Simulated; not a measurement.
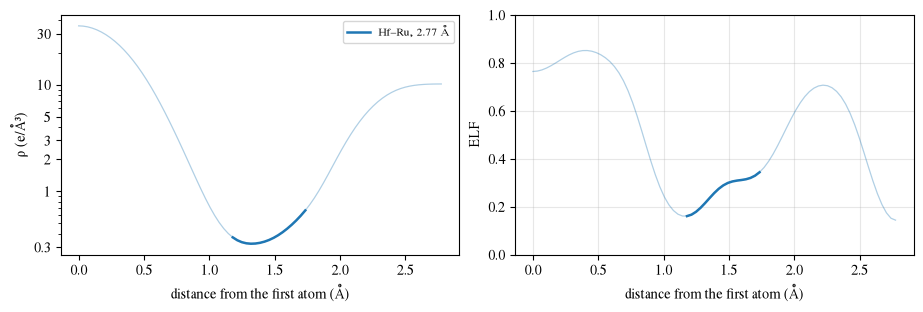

Figure 1: HfRu. Valence electron density and ELF along straight lines between neighbouring atoms. Thin, pale parts lie inside the atomic spheres.

Space group P4/mmm; changed on purpose from its base cell (equal xx and yy strain of -1 %, PAW files); computed without spin polarisation.

Level of theory: DFT, PBEsol, PAW with the program's default frozen-core files, scalar-relativistic.

Core electrons are frozen (PAW), and the valence fields are smoothed inside the atomic spheres.

```
Hf Ru
1.0
     3.19275    0.00000    0.00000
     0.00000    3.19275    0.00000
     0.00000    0.00000    3.22500
Hf Ru
1 1
Direct
  0.00000 0.00000 0.00000
  0.50000 0.50000 0.50000
```

Q: What can be read from the curves?

A: Hf–Ru (2.77 Å): ρ at the midpoint is about 0.33 e/Å³; the ELF is about 0.25 at the midpoint; no localised pair shows between them.

Timing: the run behind this (2 atoms in its input) took 10 s of wall time on one thread of Arm Neoverse V1, with a peak memory of 0.46 GiB. The host was shared, and the program was a development build.
